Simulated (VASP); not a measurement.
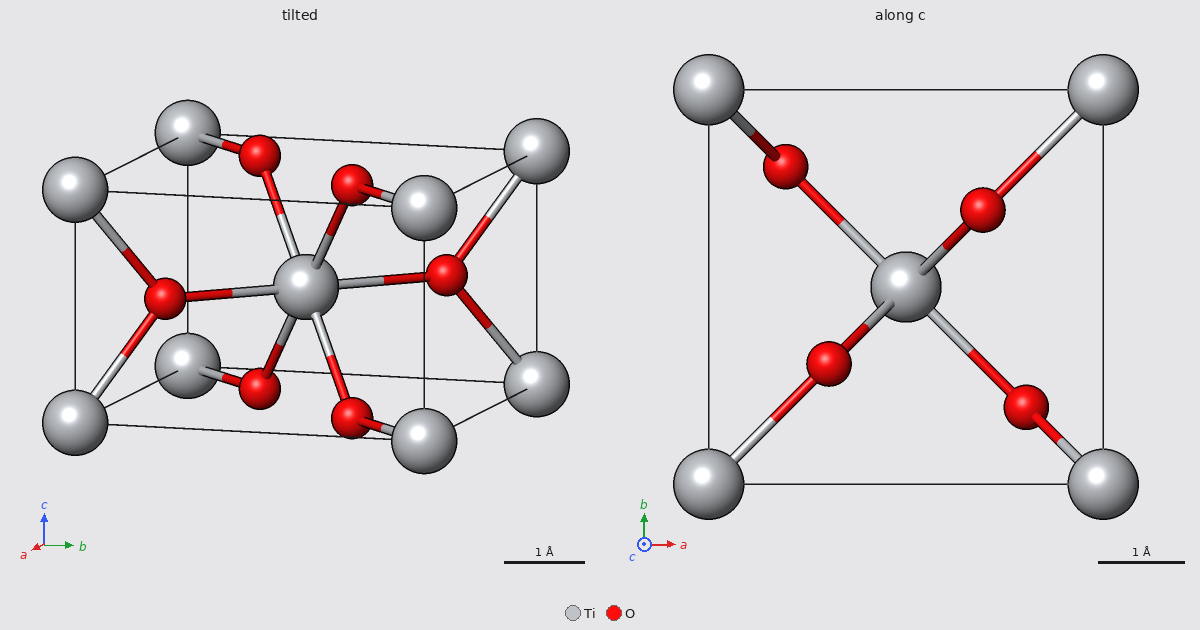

TiO₂, rutile, space group P4₂/mnm (No. 136), a = 4.592 Å, b = 4.592 Å, c = 2.957 Å, α = 90.00°, β = 90.00°, γ = 90.00°. Structure drawing (ball-and-stick), viewed slightly off an axis and along the c axis. Atoms at the boundary of the conventional unit cell (the box) are drawn once for each face, edge or corner they touch. This one geometry was run with four functionals. The cell is a measured structure from the Crystallography Open Database.

Alike in all runs: VASP 6.6.1; cutoff 520 eV; k mesh 5 × 5 × 8 on the run's cell of 6 atoms; occupations fermi-dirac, width 0.02 eV; no spin polarisation; no spin-orbit coupling. LDA runs use LDA potentials, the others PBE ones.

| level | pressure (GPa) | gap (eV) |
| --- | --- | --- |
| PBEsol | -1.0 | 1.84 |
| PBE | 6.1 | 1.87 |
| LDA | -6.8 | 1.78 |
| r2SCAN | ? | ? |

Fill in the row of r2SCAN.

Pressure 1.5 GPa; gap 2.24 eV. That is between PBEsol and PBE in pressure.

Order the levels by the equilibrium volume that these pressures point to, smallest first.

LDA (-6.8 GPa), PBEsol (-1.0 GPa), r2SCAN (1.5 GPa), PBE (6.1 GPa). A higher pressure at one volume points to a larger equilibrium volume, as long as the bulk moduli are alike; rows a few tenths of a GPa apart can't be told apart.

Gaps are the least found on the k-mesh, which misses some points of high symmetry; where the band edges lie there, the true gap is smaller, at times by an eV.

Caveat: rows whose functional differs from that of their potentials carry a shift in pressure and volume, which can reorder them; semilocal functionals give gaps below the measured ones.

Wall times with 6 atoms in the input: LDA single point, 11 s; PBE single point, 12 s; PBEsol single point, 14 s; r2SCAN single point, 43 s. They ran on 4 MPI ranks of Intel Xeon Platinum 8488C (Sapphire Rapids). Launch command: `mpirun -np 4 vasp_std > vasp.out`. The times give a sense of scale, and aren't a controlled comparison. The hosts were shared with other jobs, which can slow a run.
